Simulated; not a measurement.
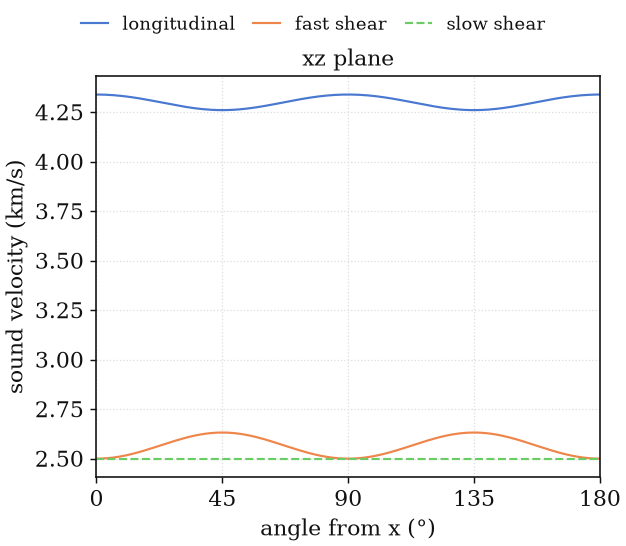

The figure shows the sound velocities against the direction of travel in the xz plane, from the elastic constants and the density for MgTe, space group Fm-3m (No. 225).

Structure:
```yaml
crystal:
  lattice:
    - [0.00000, 2.97240, 2.97240]
    - [2.97240, 0.00000, 2.97240]
    - [2.97240, 2.97240, 0.00000]
  atoms:
    - { symbol: Te, position: [0.50000, 0.50000, 0.50000] }
    - { symbol: Mg, position: [0.00000, 0.00000, 0.00000] }
```

Method: plane-wave DFT, no spin polarisation; elastic constants in Voigt order on the axes of the given cell. Level: PBEsol.

k mesh 6×6×6; occupations fixed; potentials built-in PAW; wave cutoff 420 eV; density cutoff 1680 eV; program settings xc grid level 2, xc grid task forces.

How fast does sound travel along the Cartesian axes?

Along x the longitudinal wave runs at 4.34 km/s and the transverse ones at 2.50 and 2.50 km/s, the same along y and z; along x + y they run at 4.26, 2.63 and 2.50 km/s (density 4.8 g/cm³).

The PBEsol elastic-constant run behind this (2 atoms in its input) took 4.6 s of wall time on 2 threads of Arm Neoverse V1, with a peak memory of 0.34 GiB. The host was shared with other jobs. The program was a development build.
